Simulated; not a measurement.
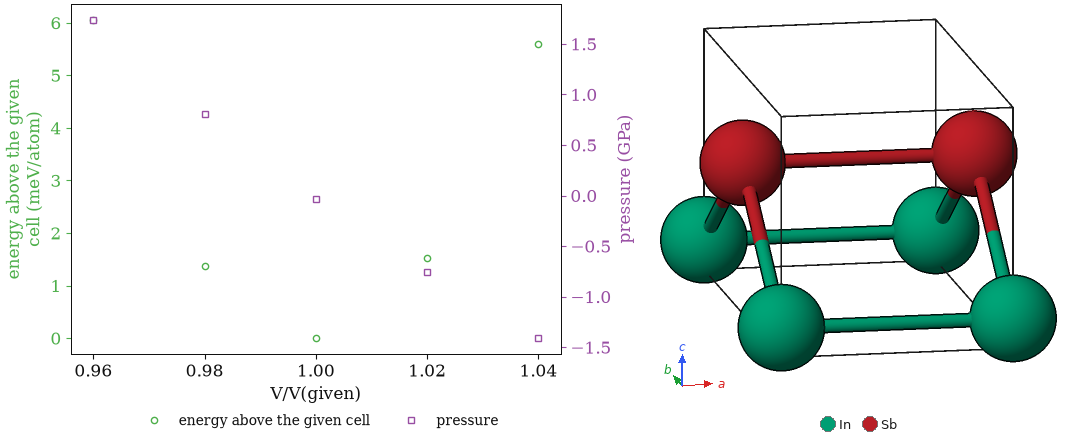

The figure shows the energy above the given cell and pressure against V/V(given) for InSb, space group Pmm2 (No. 25). The conventional cell is drawn beside the plot.

The given structure:
```
CELL_PARAMETERS angstrom
3.16146 0.00000 0.00000
0.00000 5.64200 0.00000
0.00000 0.00000 3.30713
ATOMIC_POSITIONS crystal
In 0.00000 0.00000 0.12405
Sb 0.00000 0.50000 0.62595
```

How it was computed, with an electronic-structure code: plane-wave density functional theory, PAW datasets, Gaussian smearing 0.05 eV: equation of state, the given zero-pressure cell scaled in volume with shape and atoms relaxed (as far as symmetry leaves them free). Level: RPBE, no spin polarisation. The state reached is without moments.

exact exchange fraction 0; fraction rule fixed; exchange screening 0 1/Å; wave cutoff 420 eV; k mesh 8×4×8.

V(given) is 29.49 Å³/atom.

**Where is the energy above the given cell lowest, and are there other minima?**

The lowest computed point is at V/V(given) 1.00 (0.00 meV/atom), and no other minimum shows among the points.

**How does the pressure vary with V/V(given)?**

It falls from 1.74 GPa at V/V(given) 0.96 to −1.41 GPa at 1.04, and changes sign near 1.00.

Caveats: no spin-orbit coupling, which matters for these elements.

Timing: 5 of the runs behind this (RPBE fixed-volume relaxation; inputs of 2 atoms) took 4.8 to 7 s of wall time each (median 5.1 s), on 4 threads of Arm Neoverse V1. Launch command: `dft run input.yaml --threads 4 --pin off --max-ram 8192MiB --backend cpu --events-out ev --progress --plain --runs-dir out`. The hosts were shared, and the program was a development build.
